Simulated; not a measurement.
**Band-structure calculation, with input and output: Mo2SeS3 (part 2 of 2)**

Continued. System: Mo2SeS3 (P3m1, 6 atoms in the cell). Method: DFT, r2SCAN+rVV10, plane waves, PAW, no spin polarisation; cutoff 500 eV, 12×12×2 k-mesh, Fermi–Dirac smearing of 0.03 eV. The structure derives from a Materials Project entry. The geometry comes from this level: r2scan-rvv10.

Geometry of the input (Å; fractional positions):
```
3.2049  0.0000  0.0000
-1.6024  2.7755  0.0000
0.0000  0.0000  12.5980
Mo 0.3333  0.6667  0.7474
Mo 0.0000  0.0000  0.2572
Se 0.3333  0.6667  0.1219
S  0.0000  0.0000  0.8700
S  0.0000  0.0000  0.6246
S  0.3333  0.6667  0.3788
```

File bands.tsv, continued:
```
1.785408	-64.015514	-63.594800	-49.111279	-49.110702	-49.075907	-49.075094	-49.054140	-37.540564	-37.494917	-37.355684	-37.112000	-37.068161	-36.979104	-13.845376	-13.704695	-13.521229	-13.450212	-6.844095	-6.442391	-6.034682	-5.853877	-5.492850	-5.131674	-4.913697	-4.539413	-4.348230	-4.244157	-3.267668	-3.117002	-1.290688	-0.899507	0.424206	0.903811	1.582530	2.437243	2.560239
3.115995	-64.058004	-63.637189	-49.114920	-49.114920	-49.073727	-49.073727	-49.057843	-37.442531	-37.258889	-37.258889	-37.070387	-36.832115	-36.832115	-16.002535	-15.897154	-14.582291	-14.517627	-7.133463	-6.844500	-4.074162	-4.074162	-3.483957	-3.483957	-3.214221	-2.925531	-2.925531	-2.905478	-2.126197	-2.126197	-0.813947	-0.532572	1.654985	1.654985	1.925181	1.925181	2.176999
4.247898	-64.020246	-63.599520	-49.114903	-49.108090	-49.076047	-49.074548	-49.054414	-37.631029	-37.365318	-37.344708	-37.203258	-36.989227	-36.917414	-14.112464	-13.887358	-13.795542	-13.623302	-7.213549	-7.022917	-6.230025	-6.114177	-5.392043	-5.021655	-4.614180	-4.060944	-3.171184	-3.025099	-2.409335	-1.872536	-1.677677	-1.602732	1.068815	1.450906	1.602072	1.874947	2.896134
4.901403	-64.015513	-63.594798	-49.111279	-49.110702	-49.075907	-49.075094	-49.054140	-37.540553	-37.494905	-37.355699	-37.111989	-37.068149	-36.979120	-13.845341	-13.704739	-13.521194	-13.450254	-6.833626	-6.466856	-6.016343	-5.808317	-5.435622	-5.175932	-5.100545	-4.785817	-4.005755	-3.931998	-3.448535	-3.240427	-1.283311	-0.921629	0.424745	0.905655	2.012676	2.028226	2.469806
```

File v_z.tsv:
```
# z_ang	v_es[eV]	v_tot[eV]
# format = dft-planar-average/11
# xc	r2scan
# density_cutoff_ev	2500
# datasets	Mo=:simpson_from_first_knot:soft:shift=0	Se=:simpson_from_first_knot:soft:shift=0	S=:simpson_from_first_knot:soft:shift=0
# lattice	3.204865739	0.000000000	0.000000000
# lattice	-1.602432869	2.775495146	0.000000000
# lattice	0.000000000	0.000000000	12.597987293
# sites	6
# site	42	-0.000000000	1.850330097	9.415504086
# site	42	0.000000000	-0.000000000	3.240054305
# site	34	-0.000000000	1.850330097	1.536181452
# site	16	0.000000000	-0.000000000	10.960843669
# site	16	0.000000000	-0.000000000	7.868639431
# site	16	-0.000000000	1.850330097	4.772738808
0.000000	1.540659e1	9.858096e0
0.116648	1.522867e1	9.331283e0
0.233296	1.492077e1	8.625928e0
0.349944	1.444802e1	7.534913e0
0.466592	1.374554e1	6.098944e0
0.583240	1.263401e1	4.211914e0
0.699888	1.105911e1	1.838596e0
0.816536	9.368951e0	-6.539559e-1
0.933184	7.980218e0	-2.833872e0
1.049832	7.031192e0	-4.482091e0
1.166480	6.423982e0	-5.696513e0
1.283128	6.029412e0	-6.646599e0
1.399776	5.770310e0	-7.326157e0
1.516424	5.601650e0	-7.788382e0
1.633072	5.484861e0	-8.032411e0
1.749720	5.392081e0	-8.114187e0
1.866368	5.305045e0	-8.036787e0
1.983017	5.228641e0	-7.922218e0
2.099665	5.209961e0	-7.768889e0
2.216313	5.255846e0	-7.534006e0
2.332961	5.149428e0	-7.543093e0
2.449609	4.454751e0	-8.342029e0
2.566257	2.842458e0	-1.027483e1
2.682905	5.017524e-1	-1.311240e1
2.799553	-2.040510e0	-1.620511e1
2.916201	-4.364168e0	-1.890479e1
3.032849	-6.171368e0	-2.102487e1
3.149497	-7.251475e0	-2.246348e1
3.266145	-7.485733e0	-2.266077e1
3.382793	-6.852133e0	-2.185159e1
3.499441	-5.429274e0	-2.036473e1
3.616089	-3.391152e0	-1.804794e1
3.732737	-1.004866e0	-1.523729e1
3.849385	1.358925e0	-1.236741e1
3.966033	3.193015e0	-1.019563e1
4.082681	4.099958e0	-9.091641e0
4.199329	4.107734e0	-9.014587e0
4.315977	3.640607e0	-9.530651e0
4.432625	3.190644e0	-1.002560e1
4.549273	2.983231e0	-1.031643e1
4.665921	2.999206e0	-1.031635e1
4.782569	3.193043e0	-9.928414e0
4.899217	3.584740e0	-9.180767e0
5.015865	4.254259e0	-7.985463e0
5.132513	5.342020e0	-6.330645e0
5.249161	6.958491e0	-4.118440e0
5.365809	9.003747e0	-1.345717e0
5.482457	1.110438e1	1.513469e0
5.599105	1.284432e1	4.050335e0
5.715753	1.404563e1	6.031074e0
5.832402	1.482242e1	7.564720e0
5.949050	1.533561e1	8.775714e0
6.065698	1.565690e1	9.578037e0
6.182346	1.583273e1	1.013133e1
6.298994	1.588823e1	1.053298e1
6.415642	1.583535e1	1.033704e1
6.532290	1.566856e1	9.760188e0
6.648938	1.536971e1	9.053252e0
6.765586	1.489995e1	7.962060e0
6.882234	1.420332e1	6.508813e0
6.998882	1.315476e1	4.691091e0
7.115530	1.158823e1	2.323797e0
7.232178	9.560530e0	-4.757243e-1
7.348826	7.424552e0	-3.362080e0
7.465474	5.607042e0	-5.827699e0
7.582122	4.318810e0	-7.674041e0
7.698770	3.506397e0	-9.047802e0
7.815418	3.023908e0	-9.949017e0
7.932066	2.766994e0	-1.046895e1
8.048714	2.694192e0	-1.060400e1
8.165362	2.828085e0	-1.038990e1
8.282010	3.223700e0	-9.936255e0
8.398658	3.777652e0	-9.326044e0
8.515306	4.070359e0	-9.017690e0
8.631954	3.583193e0	-9.640278e0
8.748602	2.095484e0	-1.136317e1
8.865250	-1.429160e-1	-1.405158e1
8.981898	-2.617093e0	-1.698883e1
9.098546	-4.891378e0	-1.962735e1
9.215194	-6.656851e0	-2.150581e1
9.331842	-7.696012e0	-2.281172e1
9.448490	-7.889357e0	-2.314185e1
9.565139	-7.214055e0	-2.213449e1
9.681787	-5.749361e0	-2.055013e1
9.798435	-3.669244e0	-1.821744e1
9.915083	-1.244243e0	-1.536088e1
10.031731	1.153006e0	-1.248150e1
10.148379	3.012816e0	-1.029403e1
10.265027	3.926922e0	-9.211637e0
10.381675	3.915793e0	-9.167415e0
10.498323	3.410866e0	-9.736056e0
10.614971	2.920079e0	-1.027285e1
10.731619	2.678671e0	-1.060058e1
10.848267	2.668114e0	-1.063080e1
10.964915	2.840266e0	-1.027533e1
11.081563	3.211529e0	-9.554471e0
11.198211	3.858561e0	-8.393574e0
11.314859	4.918798e0	-6.767936e0
11.431507	6.507406e0	-4.596764e0
11.548155	8.537292e0	-1.848408e0
11.664803	1.064448e1	1.008845e0
11.781451	1.240656e1	3.561311e0
11.898099	1.362963e1	5.559067e0
12.014747	1.441701e1	7.091665e0
12.131395	1.493340e1	8.308873e0
12.248043	1.525298e1	9.116694e0
12.364691	1.542324e1	9.650499e0
12.481339	1.547000e1	1.002782e1
```

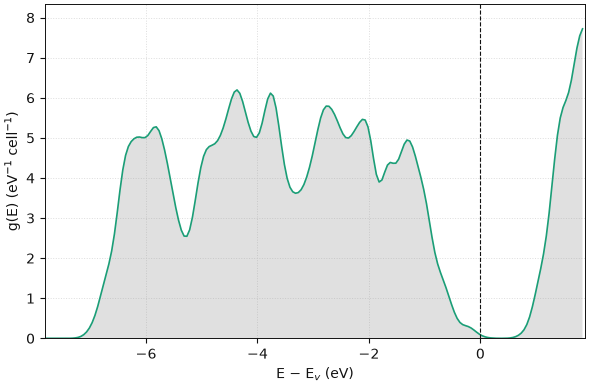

*Density of states (the curve is built from the levels of the k mesh with Gaussians 0.3 eV wide, which also blur the band edges), with energies from the valence-band top.*

There is a gap of 0.81 eV on the k-point mesh. The curves stop near 1.5 eV above the Fermi level, where the computed bands end. Small ripples come from the finite k-point mesh.

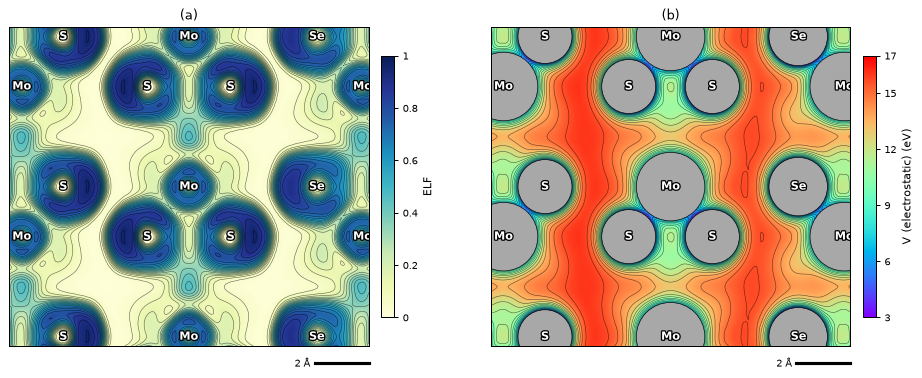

*(a) ELF; (b) electrostatic potential energy of an electron on the (110) plane of the conventional cell. Grey discs, where drawn, cover atomic cores.*

The section cuts through Mo, Se and S sites. Mo–S (2.40 Å): the ELF is about 0.45 at the midpoint. Mo–Se (2.52 Å): the ELF is about 0.50 at the midpoint. The strong features right at Mo lie inside the PAW spheres (semicore, d or f shells) and say nothing about bonding. Outside the cores the potential energy rises away from the atoms and is highest about 1.9 Å from the nearest atoms; outside the discs it spans about 12 eV, and its zero is arbitrary. The fields are those of the smooth PAW valence density.

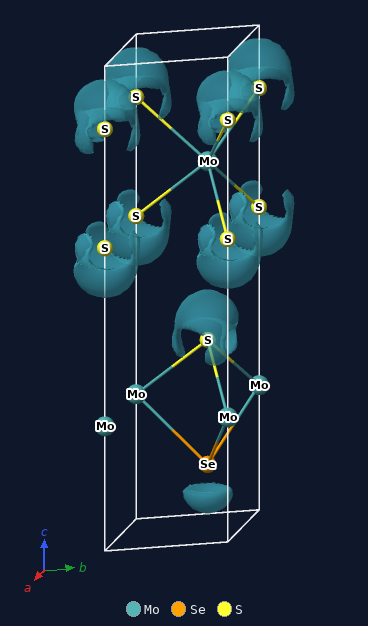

*Isosurface of the electron localisation function at 0.85 (cyan), seen slightly off an axis. Core shells and regions of very low density are left out. Sticks mark near contacts. The outline is the cell set on symmetry axes.*

Along the contacts the grid gives the following. Mo–S (2.40 Å): the ELF is about 0.45 at the midpoint. Mo–Se (2.52 Å): the ELF is about 0.50 at the midpoint.

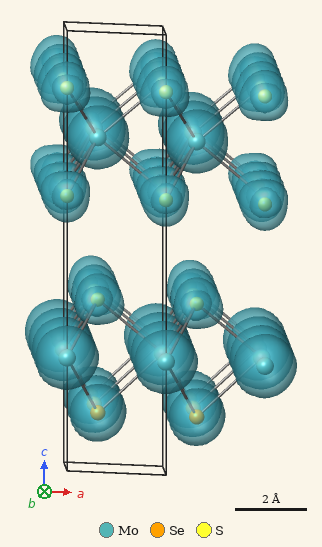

*Isosurface of the valence charge density (pseudo) at 1 e/Å³ (cyan), seen at an oblique angle. Sticks mark near contacts. The outline is the cell set on symmetry axes.*

At this value the density breaks into separate islands; it holds about 55 % of the electrons treated as valence (semicore included). It is pinched off along the Mo–S (2.40 Å) and Mo–Se (2.52 Å) contacts. On the grid the lowest density along these lines, outside the cores, is 0.61 e/Å³ (Mo–S, 2.40 Å) and 0.55 e/Å³ (Mo–Se, 2.52 Å).

A run of the r2SCAN+rVV10 single point behind this (6 atoms in its input) needed 36 s of wall time on 2 threads of Arm Neoverse V1, with a peak memory of 0.75 GiB. The command was `dft run input.yaml --threads 2 --pin off --max-ram 2211MiB --backend cpu --events-out ev --progress --plain --runs-dir out`. The host was shared with other jobs. The program was a development build.
